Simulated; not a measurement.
Run report: CSO, geometry relaxation

- system: CSO (R3m, 3 atoms in the cell)
- method: DFT r2SCAN+D3(BJ), scalar-relativistic, plane waves, PAW, no spin polarisation

The structure derives from a Materials Project entry. Figures and captions count atoms from 1; the log counts them from 0 in places.

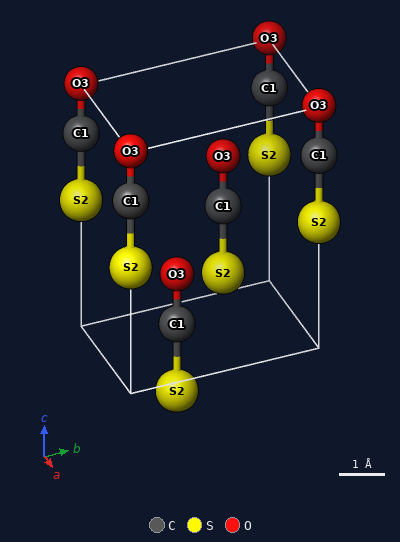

**Figure 1.** The starting structure (ball-and-stick view of the cell 3 times as large as that of the calculation, set on its symmetry axes, seen slightly off an axis; atoms are numbered from 1 in the order of the input).

Key numbers:

| quantity | value |
| --- | --- |
| outcome | converged |
| space group (tolerance 0.01 Å) | R3m (160) |
| electrons treated | 16 |
| free energy | −1725.1664 eV |
| Fermi energy | 1.046 eV |
| gap on the k-point mesh | 4.66 eV |
| pressure | 2.70 GPa |
| final volume | 50.92 Å³ |
| largest force (length of the vector) at the end | 0.001 eV/Å |
| final cell | a = 3.738 Å, b = 3.738 Å, c = 3.738 Å, α = 97.11°, β = 97.11°, γ = 97.11° |
| hardware | 4 threads of Intel Xeon @ 2.50GHz (Skylake/Cascade Lake), 189 GiB of memory available, shared host |
| wall time | 37 s (CPU time 55 s) |
| peak memory | 0.5 GiB |

Remarks:

Notes on the run: the dispersion correction has no parameters fitted for this combination and takes those fitted for r2SCAN with other terms.

Input:
```yaml
crystal:
  lattice:
    - [2.8047047458, 1.61929704, 1.8674328962]
    - [-2.8047047458, 1.61929704, 1.8674328962]
    - [0.0, -3.2385940799, 1.8674328962]
  atoms:
    - { symbol: C, position: [0.8000902097, 0.8000902097, 0.8000902097] }
    - { symbol: S, position: [0.5231079167, 0.5231079167, 0.5231079167] }
    - { symbol: O, position: [1.0070018737, 1.0070018737, 1.0070018737] }
basis:
  ecutwfc: 500
kpoints:
  mp_grid: { grid: [6, 6, 6] }
hamiltonian:
  xc: r2scan
  dispersion: d3bj
scf:
  occupations: { method: fixed }
output:
  forces: true
  stress: true
  eigenvalues: true
  write_density: true
  write_potential: true
  elf: true
  volumetric_format: npy
relax:
  adjacent_minimum: "off"
  f_tol: 0.002
  max_steps: 60
  cell: { stress_tol: 0.02, p_target: 2.7 }
```

Launched with:
```bash
dft run input.yaml --threads 4 --pin off --max-ram 10240MiB --backend cpu --events-out ev --progress --plain --runs-dir out
```

Log:
```
Warning: the engine holds no damping parameters fitted to this dispersion correction and functional, so the run takes those fitted to r2scan beside the three-body term, which d3bj leaves out (hamiltonian.dispersion, under Limitations)
Engine: dft, x86_64-unknown-linux-gnu
Pseudopotentials: kind: paw
Pseudopotential: C, paw, valence charge 4, recommended cutoff 500 eV (meta_gga), C.paw
Pseudopotential: S, paw, valence charge 6, recommended cutoff 500 eV (meta_gga), S.paw
Pseudopotential: O, paw, valence charge 6, recommended cutoff 500 eV (meta_gga), O.paw
Functional definition: r2SCAN
  parameter k0 = 0.174
  parameter k1 = 0.065
  parameter a1 = 4.9479
  exchange = r2scan_x(k0 = k0, k1 = k1, a1 = a1)
  correlation = r2scan_c
Crystal: 3 atoms, lattice volume = 50.887 Å³
Basis set: ecut = 500 eV, 1261 PW (Γ), exchange–correlation on 120×120×120 points (64 copies of the dense FFT grid, shifted against one another)
Bands: 12, of which v1, the nominal top of the filled ones, is band 8 counted from 1 (7 counted from 0)
Symmetry: 6 space group operations
Space group: R3m (ITA 160), of the structure as read, at distance tolerance 3.7e-5 Å
k-points: 32 of 216 (time reversal used)
Non-local potential: C, projectors of the file, l = 0: 2, l = 1: 2, l = 2: 1
Non-local potential: S, projectors of the file, l = 0: 2, l = 1: 2, l = 2: 2
Non-local potential: O, projectors of the file, l = 0: 2, l = 1: 2, l = 2: 1
PAW form: soft (Blöchl's): semilocal exchange-correlation on the pseudo side does not see the compensation charge
PAW frozen core: C, regenerated for the run's functional (the file was generated under x = pbe(κ = 0.804, μ = 0.2195149727645171), c = pbe(β = 0.06672455060314922))
PAW frozen core: S, regenerated for the run's functional (the file was generated under x = pbe(κ = 0.804, μ = 0.2195149727645171), c = pbe(β = 0.06672455060314922))
PAW frozen core: O, regenerated for the run's functional (the file was generated under x = pbe(κ = 0.804, μ = 0.2195149727645171), c = pbe(β = 0.06672455060314922))
PAW one-centre angular grid: C, 302 points (default); XC on 239 of its mesh's 2573 points in the sphere
PAW one-centre angular grid: S, 302 points (default); XC on 160 Gauss nodes
PAW one-centre angular grid: O, 302 points (default); XC on 160 Gauss nodes
Initial density: superposition of atomic densities (neutral atoms: chi_scale 0, normalization atom), corrected by the library's trained network
Initial wavefunctions: pseudopotential atomic-orbital guess
Functional: x = r2scan, c = r2scan; τ floored in thin density (d = 2e-4 eV/Å³)
SCF iter   1: F=—  HF=-1725.168210 eV  |F-HF|=—  |Δ(HF+E_count)|=         —  Δρ=1.03e-2  dr2=7.21e-2  dr2_τ=3.37e-1  ethr=1.77e-3  ⟨swp⟩=4.9  Hψ=2240  notcnv=0  defer=63
preconditioner: auto → none  [insulator: Δε(μ)=4.663 eV  Ē_g=12.657 eV  n_scr=12 (ndim 8)  ℏωp=19.5 eV  f_vac=0.009  ε∞_Penn≈3.4]
SCF iter   2: F=—  HF=-1725.173867 eV  |F-HF|=—  |Δ(HF+E_count)|=   5.66e-3  Δρ=6.38e-3  dr2=2.36e-2  dr2_τ=5.21e-3  ethr=4.51e-4  ⟨swp⟩=2.8  Hψ=941  notcnv=0  defer=64
SCF iter   3: F=—  HF=-1725.167265 eV  |F-HF|=—  |Δ(HF+E_count)|=   6.60e-3  Δρ=2.29e-3  dr2=1.04e-3  dr2_τ=9.05e-5  ethr=1.47e-4  ⟨swp⟩=2.0  Hψ=640  notcnv=0  defer=64
SCF iter   4: F=—  HF=-1725.165771 eV  |F-HF|=—  |Δ(HF+E_count)|=   1.49e-3  Δρ=7.56e-4  dr2=2.52e-4  dr2_τ=2.87e-5  ethr=6.52e-6  ⟨swp⟩=2.9  Hψ=677  notcnv=0  defer=64
SCF iter   5: F=—  HF=-1725.165700 eV  |F-HF|=—  |Δ(HF+E_count)|=   7.06e-5  Δρ=3.71e-4  dr2=6.29e-5  dr2_τ=9.26e-6  ethr=1.58e-6  ⟨swp⟩=2.0  Hψ=676  notcnv=0  defer=64
SCF iter   6: F=—  HF=-1725.165683 eV  |F-HF|=—  |Δ(HF+E_count)|=   1.70e-5  Δρ=1.08e-4  dr2=4.49e-6  dr2_τ=1.99e-7  ethr=3.93e-7  ⟨swp⟩=2.0  Hψ=606  notcnv=0  defer=7
SCF iter   7: F=—  HF=-1725.165682 eV  |F-HF|=—  |Δ(HF+E_count)|=   1.33e-6  Δρ=2.16e-5  dr2=1.63e-7  dr2_τ=9.19e-9  ethr=2.80e-8  ⟨swp⟩=2.1  Hψ=590  notcnv=0  defer=7
SCF iter   8: F=-1725.165682 eV  HF=-1725.165682 eV  |F-HF|=3.20e-10  |Δ(HF+E_count)|=  9.39e-11  Δρ=2.29e-6  dr2=1.40e-9  dr2_τ=1.77e-10  ethr=6.25e-10  ⟨swp⟩=11.5  Hψ=3232  notcnv=0
SCF 1 converged in 8 iterations: F = -1725.165682 eV  dr2 = 1.40e-9
  greatest PAW one-centre occupation: 0.893 electrons in one spin orbital (limit 2), on the S atom at site 1 (counted from 0), in its partial waves of l = 0
relax step   1: F+E_penalty+E_count = -1725.16568213 eV  Δ(F+E_penalty+E_count) = +0.000e0 eV  max|allowed force component| = 1.172e-2 eV/Å  Δτ_max = 0.0000 Å  P = +2.735 GPa  Ω = 50.887 Å³  (8 SCF iters, dr2 threshold 1.00e-7 eV, accepted)
Crystal: 3 atoms, lattice volume = 50.982 Å³
Initial density: handed on by an earlier stage of this run
Initial wavefunctions: those handed on with the density
iter 1 solved again at ethr=4.88e-7 eV; its pass at ethr=3.10e-3 eV (dr2=7.81e-5 eV) is discarded
SCF iter   1: F=—  HF=-1725.167087 eV  |F-HF|=—  |Δ(HF+E_count)|=         —  Δρ=6.47e-4  dr2=8.77e-5  dr2_τ=6.31e-4  ethr=4.88e-7  ⟨swp⟩=3.1  Hψ=2453  notcnv=0  defer=64
preconditioner: auto → none  [insulator: Δε(μ)=4.659 eV  Ē_g=12.652 eV  n_scr=12 (ndim 8)  ℏωp=19.5 eV  f_vac=0.006  ε∞_Penn≈3.4]
SCF iter   2: F=—  HF=-1725.167330 eV  |F-HF|=—  |Δ(HF+E_count)|=   2.42e-4  Δρ=3.15e-4  dr2=2.48e-5  dr2_τ=3.03e-6  ethr=4.88e-7  ⟨swp⟩=2.0  Hψ=704  notcnv=0  defer=64
SCF iter   3: F=—  HF=-1725.167329 eV  |F-HF|=—  |Δ(HF+E_count)|=   8.09e-7  Δρ=1.97e-4  dr2=6.36e-6  dr2_τ=1.04e-6  ethr=1.55e-7  ⟨swp⟩=2.5  Hψ=614  notcnv=0  defer=1
SCF iter   4: F=—  HF=-1725.167330 eV  |F-HF|=—  |Δ(HF+E_count)|=   1.04e-6  Δρ=9.17e-5  dr2=2.04e-6  dr2_τ=2.91e-7  ethr=3.97e-8  ⟨swp⟩=2.5  Hψ=657  notcnv=0  defer=1
SCF iter   5: F=—  HF=-1725.167330 eV  |F-HF|=—  |Δ(HF+E_count)|=   4.11e-9  Δρ=1.88e-5  dr2=6.10e-8  dr2_τ=1.85e-8  ethr=1.28e-8  ⟨swp⟩=2.7  Hψ=571  notcnv=0  defer=1
SCF iter   6: F=-1725.167330 eV  HF=-1725.167330 eV  |F-HF|=2.91e-9  |Δ(HF+E_count)|=   3.57e-8  Δρ=5.51e-6  dr2=7.34e-9  dr2_τ=4.03e-10  ethr=3.71e-10  ⟨swp⟩=11.4  Hψ=3124  notcnv=0
SCF 2 converged in 6 iterations: F = -1725.167330 eV  dr2 = 7.34e-9
relax step   2: F+E_penalty+E_count = -1725.16732997 eV  Δ(F+E_penalty+E_count) = -1.648e-3 eV  max|allowed force component| = 5.013e-3 eV/Å  Δτ_max = 0.0042 Å  P = +2.686 GPa  Ω = 50.982 Å³  energy of the carried Pulay correction = -2.705e-5 eV  (6 SCF iters, dr2 threshold 5.93e-8 eV, accepted)
Crystal: 3 atoms, lattice volume = 50.924 Å³
iter 1 solved again at ethr=2.09e-8 eV; its pass at ethr=3.10e-3 eV (dr2=3.34e-6 eV) is discarded
SCF iter   1: F=—  HF=-1725.166357 eV  |F-HF|=—  |Δ(HF+E_count)|=         —  Δρ=9.90e-5  dr2=2.69e-6  dr2_τ=2.20e-5  ethr=2.09e-8  ⟨swp⟩=2.6  Hψ=2381  notcnv=0
preconditioner: auto → none  [insulator: Δε(μ)=4.659 eV  Ē_g=12.656 eV  n_scr=12 (ndim 8)  ℏωp=19.5 eV  f_vac=0.005  ε∞_Penn≈3.4]
SCF iter   2: F=—  HF=-1725.166370 eV  |F-HF|=—  |Δ(HF+E_count)|=   1.32e-5  Δρ=5.13e-5  dr2=6.61e-7  dr2_τ=5.02e-8  ethr=1.68e-8  ⟨swp⟩=2.0  Hψ=640  notcnv=0  defer=51
SCF iter   3: F=—  HF=-1725.166371 eV  |F-HF|=—  |Δ(HF+E_count)|=   3.23e-7  Δρ=3.48e-5  dr2=3.28e-7  dr2_τ=5.07e-8  ethr=4.13e-9  ⟨swp⟩=2.1  Hψ=603  notcnv=0
SCF iter   4: F=—  HF=-1725.166371 eV  |F-HF|=—  |Δ(HF+E_count)|=   4.43e-8  Δρ=8.47e-6  dr2=1.67e-8  dr2_τ=2.78e-9  ethr=2.05e-9  ⟨swp⟩=2.5  Hψ=623  notcnv=0
SCF iter   5: F=—  HF=-1725.166371 eV  |F-HF|=—  |Δ(HF+E_count)|=   5.24e-9  Δρ=2.35e-6  dr2=2.92e-9  dr2_τ=3.79e-10  ethr=1.05e-10  ⟨swp⟩=3.0  Hψ=675  notcnv=0
SCF iter   6: F=-1725.166371 eV  HF=-1725.166371 eV  |F-HF|=5.16e-11  |Δ(HF+E_count)|=  3.49e-10  Δρ=7.23e-7  dr2=1.16e-10  dr2_τ=8.35e-12  ethr=9.82e-12  ⟨swp⟩=8.9  Hψ=2726  notcnv=0
SCF 3 converged in 6 iterations: F = -1725.166371 eV  dr2 = 1.16e-10
relax step   3: F+E_penalty+E_count = -1725.16637071 eV  Δ(F+E_penalty+E_count) = +9.593e-4 eV  max|allowed force component| = 1.025e-3 eV/Å  Δτ_max = 0.0007 Å  P = +2.703 GPa  Ω = 50.924 Å³  energy of the carried Pulay correction = -1.039e-5 eV  (6 SCF iters, dr2 threshold 1.57e-9 eV, accepted)
Initial wavefunctions: pseudopotential atomic-orbital guess (no wavefunctions were taken with the density)
iter 1 solved again at ethr=2.03e-6 eV; its pass at ethr=3.10e-3 eV (dr2=3.25e-4 eV) is discarded
SCF iter   1: F=—  HF=-1725.166379 eV  |F-HF|=—  |Δ(HF+E_count)|=         —  Δρ=3.10e-5  dr2=1.43e-8  dr2_τ=8.82e-9  ethr=2.03e-6  ⟨swp⟩=3.4  Hψ=3341  notcnv=0  defer=64
eigensolver tolerance schedule: the retry pair's looser diagonalisation over-reported the residual by 22778.41 of it (diagonalisation noise at an unbounded share of the residual, at the tolerance the schedule requests for it); recorded, not acted on — ethr = c·dr2/N_el stays at c = 1.0e-1
preconditioner: auto → none  [insulator: Δε(μ)=4.658 eV  Ē_g=12.656 eV  n_scr=12 (ndim 8)  ℏωp=19.5 eV  f_vac=0.005  ε∞_Penn≈3.4]
SCF iter   2: F=—  HF=-1725.166383 eV  |F-HF|=—  |Δ(HF+E_count)|=   3.38e-6  Δρ=1.57e-5  dr2=6.28e-9  dr2_τ=4.96e-8  ethr=8.92e-11  ⟨swp⟩=3.7  Hψ=917  notcnv=0  defer=64
SCF iter   3: F=—  HF=-1725.166383 eV  |F-HF|=—  |Δ(HF+E_count)|=   2.33e-7  Δρ=8.33e-6  dr2=1.50e-9  dr2_τ=1.37e-8  ethr=3.92e-11  ⟨swp⟩=3.0  Hψ=660  notcnv=0  defer=64
SCF iter   4: F=—  HF=-1725.166383 eV  |F-HF|=—  |Δ(HF+E_count)|=   7.85e-8  Δρ=3.30e-6  dr2=4.42e-10  dr2_τ=2.17e-9  ethr=9.40e-12  ⟨swp⟩=2.0  Hψ=577  notcnv=0  defer=64
SCF iter   5: F=—  HF=-1725.166383 eV  |F-HF|=—  |Δ(HF+E_count)|=   1.36e-8  Δρ=8.84e-7  dr2=6.22e-11  dr2_τ=1.41e-10  ethr=2.76e-12  ⟨swp⟩=2.0  Hψ=567  notcnv=0  defer=64
SCF iter   6: F=—  HF=-1725.166383 eV  |F-HF|=—  |Δ(HF+E_count)|=  8.79e-10  Δρ=2.46e-7  dr2=1.54e-11  dr2_τ=6.90e-12  ethr=1.00e-12  ⟨swp⟩=1.7  Hψ=538  notcnv=0  defer=64
SCF iter   7: F=-1725.166383 eV  HF=-1725.166383 eV  |F-HF|=9.09e-13  |Δ(HF+E_count)|=  2.39e-11  Δρ=7.59e-8  dr2=1.93e-12  dr2_τ=3.45e-13  ethr=1.00e-12  ⟨swp⟩=10.1  Hψ=2542  notcnv=0
SCF 4 converged in 7 iterations: F = -1725.166383 eV  dr2 = 1.93e-12
relax step   4: F+E_penalty+E_count = -1725.16638292 eV  Δ(F+E_penalty+E_count) = -1.221e-5 eV  max|allowed force component| = 1.029e-3 eV/Å  Δτ_max = 0.0000 Å  P = +2.702 GPa  Ω = 50.924 Å³  stress off target by 4.55e-3 GPa  SCF on the basis re-selected at this cell (its energy is not comparable with the rows above)  (7 SCF iters)
```

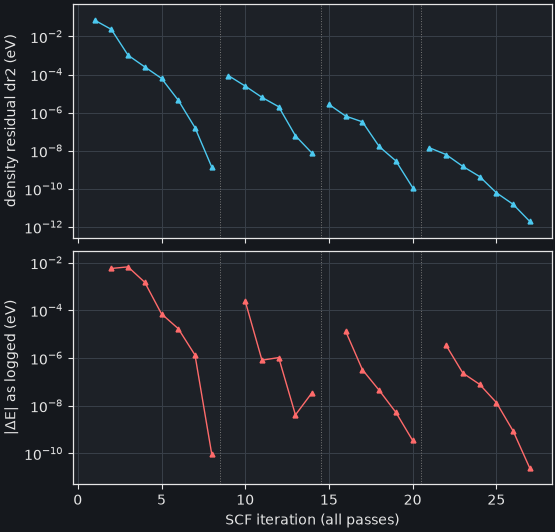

**Figure 2.** Convergence of the self-consistent field: density residual dr2 and size of the energy change against the SCF iteration. The dotted lines part the SCF passes of the relaxation: geometry steps, rejected trials and re-solves on a re-selected basis. The passes take 8, 6, 6 and 7 iterations.

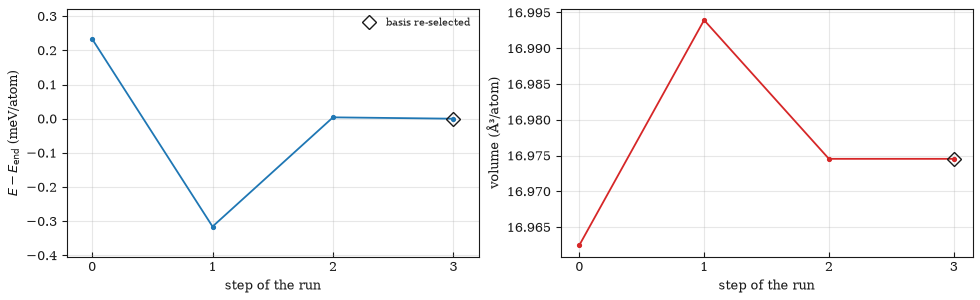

**Figure 3.** Progress of the relaxation, step by step (the first geometry is step 0 here and step 1 in the log). No atom moves by more than 0.005 Å relative to the cell. The volume changes by +0.1 %, with a = b 5.609 → 5.604 Å (−0.1 %), c 5.602 → 5.616 Å (+0.3 %). The space group stays R3m (No. 160). After 2 geometry steps the energy has fallen by 0.2 meV per atom. With the target pressure of 2.7 GPa, the enthalpy E + pV changes by next to nothing (0.0 meV per atom). Largest force component: 0.012 eV/Å at the start, 0.001 eV/Å at the end. Pressure: 2.73 GPa at the start and 2.70 GPa at the end. A last SCF at the same geometry on a re-selected plane-wave basis shifts the energy by next to nothing (0.0 meV per atom). (Atoms are counted from 1 in the order of the input.)

```
basis re-selected at this cell: Δ(F+E_penalty+E_count) = -1.221e-5 eV, ΔP = -0.000 GPa vs the last step (what re-selecting the basis moved, of the pressure what is left beyond the Pulay correction that the steps carried, after the strain that the cell walked since its last selection, with what the two solves' SCF thresholds leave and, on support functions, any second-order correction that the steps lacked; it is no measure of the basis error at this ecutwfc). This SCF's stress stands 4.55e-3 GPa from its target on what of the cell is left free (relax.cell.stress_tol is 2.00e-2 GPa) and its largest allowed force component is 1.03e-3 eV/Å (relax.f_tol is 2.00e-3 eV/Å): within both
SCF converged after 7 iterations
Free energy (F): -1725.166383 eV
Harris-Foulkes:  -1725.166383 eV  (|F-HF|=9.09e-13)
Internal energy: -1725.166383 eV  (E = F + TS)
E sigma→0 (E₀):  -1725.166383 eV
Fermi energy:    1.046203 eV
--- Per-component energies (eV) ---
  E_band       = -104.863009
  E_kinetic    = 367.460179
  E_local      = -829.416668  (includes V_loc(G=0)·N_el)
  E_nonlocal   = 104.775311
  E_hartree    = 273.413533
  E_xc         = -208.520019
  E_vxc        = -261.399636  (∫ρ·V_xc dr)
  E_paw        = -870.470888  (= ΣΔE_a)
  E_vpaw       = -48.905832  (= ΣTr[D̂ρ^β])
  E_aug_tail   = 0.001030  (compensation charges beyond the density's cutoff)
  E_vtau       = 15.795524  (kinetic-family band-sum trace: ∫τ·v_τ [+ j·A + Jᵃ·Aᵃ] dr)
  E_ewald      = -562.035544
  E_disp       = -0.206837  (pairwise vdW)
  E_core_change = -0.166481  (= ΣΔE_core)
  E_smearing   = -0.000000  (= −TS)
  E_closure    = 0.000000  (closes the sum)
  Σ components = -1725.166383   (vs F -1725.166383, Δ=0.00e0)
--- Forces (eV/Å), atoms counted from 1 ---
  atom   1  C      0.00000000    -0.00000000    -0.00102654
  atom   2  S     -0.00000000     0.00000000     0.00051182
  atom   3  O     -0.00000000     0.00000000     0.00052093
  max |Σ_I F_I| component: 6.21e-6 eV/Å
--- Stress (GPa, compression-positive) ---
        2.704547       0.000000      -0.000000
        0.000000       2.704547      -0.000000
       -0.000000      -0.000000       2.698213
  P = ⅓ Tr σ = 2.7024 GPa (27.024 kbar)
--- Band table (eV; the first three rows and the last of 32) ---
  k-point 0: bands = ["-21.9659", "-13.5257", "-6.4975", "-3.5134", "-3.5134", "-3.1612", "0.6412", "0.6412", "5.7042", "5.7042", "7.8200", "10.7468"]
  k-point 1: bands = ["-21.9553", "-13.5161", "-6.3717", "-3.7836", "-3.5202", "-3.2836", "0.4395", "0.7380", "5.7384", "6.0375", "8.4695", "10.6956"]
  k-point 2: bands = ["-21.9339", "-13.4971", "-6.0272", "-4.3978", "-3.5327", "-3.5108", "0.0885", "0.9402", "5.8024", "6.7401", "9.7447", "10.7294"]
  k-point 31: bands = ["-21.8649", "-13.1855", "-5.9624", "-4.3777", "-4.3777", "-4.2024", "-0.2585", "-0.2585", "7.4606", "7.4606", "8.6701", "12.1750"]
--- Relaxed structure (3 steps of the walk, 3 accepted, 1 SCFs on fresh bases) ---
  F+E_penalty+E_count = -1725.16638292 eV   max|allowed force component| = 1.029e-3 eV/Å   (the final SCF, on the basis selected at the relaxed cell)
  cell:  # Å, volume = 50.9236 Å³
    - [2.802197664592438, 1.617849575991693, 1.8721088431039026]
    - [-2.802197664592438, 1.617849575991693, 1.8721088431039026]
    - [2.184033029886539e-19, -3.235699151933261, 1.87210884314722]
  atoms:
    - { symbol: C, position: [0.8000247122387973, 0.8000247122387973, 0.8000247122387975] }
    - { symbol: S, position: [0.5237436227279124, 0.5237436227279124, 0.5237436227279124] }
    - { symbol: O, position: [1.00643166513329, 1.00643166513329, 1.0064316651332905] }
```

Trajectory as extended XYZ (Å, eV, eV/Å), 4 frames, from step=1 to step=4:
```
3
Lattice="2.8047 1.6193 1.8674 -2.8047 1.6193 1.8674 0.0000 -3.2386 1.8674" Properties=species:S:1:pos:R:3:forces:R:3 step=1 energy=-1725.16568 pressure_GPa=2.73
C     0.0000    0.0000    4.4823    0.0000   0.0000  -0.0117
S     0.0000    0.0000    2.9306    0.0000   0.0000   0.0111
O     0.0000    0.0000    5.6415    0.0000   0.0000   0.0006
3
Lattice="2.8032 1.6184 1.8730 -2.8032 1.6184 1.8730 0.0000 -3.2368 1.8730" Properties=species:S:1:pos:R:3:forces:R:3 step=2 energy=-1725.16733 pressure_GPa=2.69
C     0.0000    0.0000    4.4952    0.0000   0.0000  -0.0012
S     0.0000    0.0000    2.9436    0.0000   0.0000  -0.0038
O     0.0000    0.0000    5.6544    0.0000   0.0000   0.0050
3
Lattice="2.8022 1.6179 1.8721 -2.8022 1.6179 1.8721 0.0000 -3.2357 1.8721" Properties=species:S:1:pos:R:3:forces:R:3 step=3 energy=-1725.16637 pressure_GPa=2.70
C     0.0000    0.0000    4.4932    0.0000   0.0000  -0.0010
S     0.0000    0.0000    2.9415    0.0000   0.0000   0.0005
O     0.0000    0.0000    5.6524    0.0000   0.0000   0.0005
3
Lattice="2.8022 1.6179 1.8721 -2.8022 1.6179 1.8721 0.0000 -3.2357 1.8721" Properties=species:S:1:pos:R:3:forces:R:3 step=4 energy=-1725.16638 pressure_GPa=2.70
C     0.0000    0.0000    4.4932    0.0000   0.0000  -0.0010
S     0.0000    0.0000    2.9415    0.0000   0.0000   0.0005
O     0.0000    0.0000    5.6524    0.0000   0.0000   0.0005
```

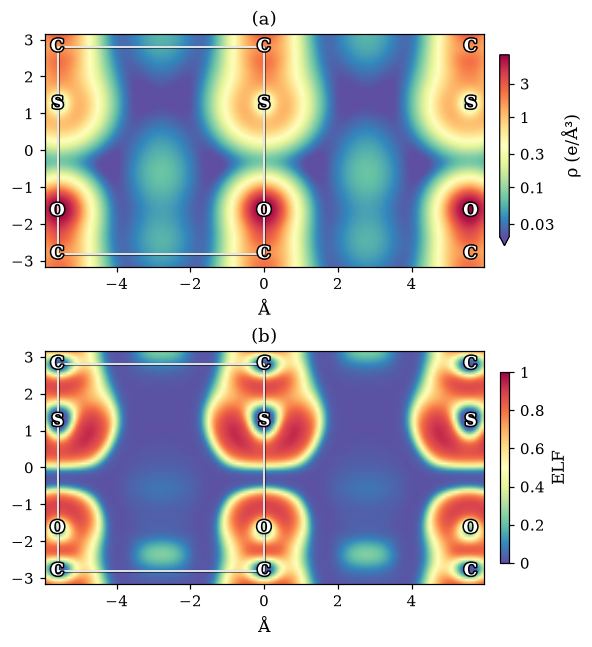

**Figure 4.** (a) valence pseudo-density; (b) ELF on the (100) plane of the conventional cell. The section cuts through C, S and O sites. C–O (1.16 Å): ρ at the midpoint is about 3.8 e/Å³; the ELF peaks at about 0.85 between the atoms (inside overlapping PAW spheres, so only a guide); a multiple bond by its length, whose ELF region spreads away from the axis. C–S (1.55 Å): ρ is about 1.8 e/Å³ halfway; the ELF peaks at about 0.85 between the atoms, which marks a shared electron pair. Away from the nuclei the density in this plane falls to 0.02 e/Å³ at its lowest. The fields are those of the smooth PAW valence density.
